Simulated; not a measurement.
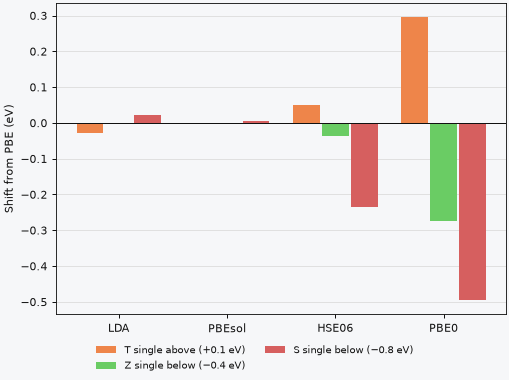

Levels near the Fermi level of NbW, space group Cmmm (No. 65), 2 atoms in the primitive cell (a = 2.79 Å, b = 2.79 Å, c = 4.60 Å, α = 90.00°, β = 90.00°, γ = 109.14°), a metal, by five methods on one cell, as shifts from PBE. Each level is counted from the Fermi level of its run and named by k point, degeneracy (spin aside) and side; the legend gives its PBE energy. In reduced coordinates of the cell that was run, T is (−0.5, 0.5, 0.5), Z is (0, 0, 0.5) and S is (0, 0.5, 0).

Which method departs most from PBE, and how?

PBE0: it moves T single above by +0.30 eV, Z single below by −0.27 eV and S single below by −0.50 eV. Exact exchange pushes filled levels down from the Fermi level and so widens the occupied bands. At these levels the other methods stay within 0.24 eV of PBE.

| method | T single above (eV) | Z single below (eV) | S single below (eV) |
| --- | --- | --- | --- |
| LDA | 0.12 | −0.42 | −0.83 |
| PBE | 0.15 | −0.42 | −0.85 |
| PBEsol | 0.15 | −0.42 | −0.84 |
| HSE06 | 0.20 | −0.45 | −1.08 |
| PBE0 | 0.45 | −0.69 | −1.34 |

Settings. LDA: built-in PAW, 10×10×6 k mesh, 420 eV cutoff, Fermi-Dirac smearing of 0.05 eV. PBE: built-in PAW, 10×10×6 k mesh, 420 eV cutoff, Fermi-Dirac smearing of 0.05 eV. PBEsol: built-in PAW, 10×10×6 k mesh, 420 eV cutoff, Fermi-Dirac smearing of 0.05 eV. HSE06: built-in PAW, 6×6×4 k mesh, 420 eV cutoff, Fermi-Dirac smearing of 0.05 eV. PBE0: built-in PAW, 6×6×4 k mesh, 420 eV cutoff, Fermi-Dirac smearing of 0.05 eV. No run carries moments or holds spin-orbit coupling.

Spin-orbit coupling is left out, which matters for W. The cell comes from a database of computed structures, and whether it is the stable form of this composition wasn't checked. LDA, PBEsol, HSE06 and PBE0: the PAW data sets were made with another functional. HSE06 and PBE0: the k mesh is coarse, so the values aren't converged, least of all with exact exchange. PBE0: unscreened exact exchange wrongly thins out the states at the Fermi level of a metal. The meshes or smearings differ, which moves the Fermi levels by some hundredths of an eV or more.

Wall time of the runs with 2 atoms in the input: PBE single point, 2.5 s on 2 threads; LDA single point, 2.8 s on one thread; PBEsol single point, 4.4 s on one thread; HSE06 single point, 24 s on one NVIDIA H100 GPU, with 2 threads; PBE0 single point, 47 s on 2 threads. They ran on 1 to 2 threads of various AMD EPYC, Arm Neoverse and Intel Xeon processors, plus one NVIDIA H100 GPU for one of the runs. Launch command of the longest: `dft run input.yaml --threads 2 --pin off --max-ram 5632MiB --backend cpu --events-out ev --progress --plain --runs-dir out`. This isn't a like-for-like benchmark. The hosts were shared, so the times are rough. The program was a development build.
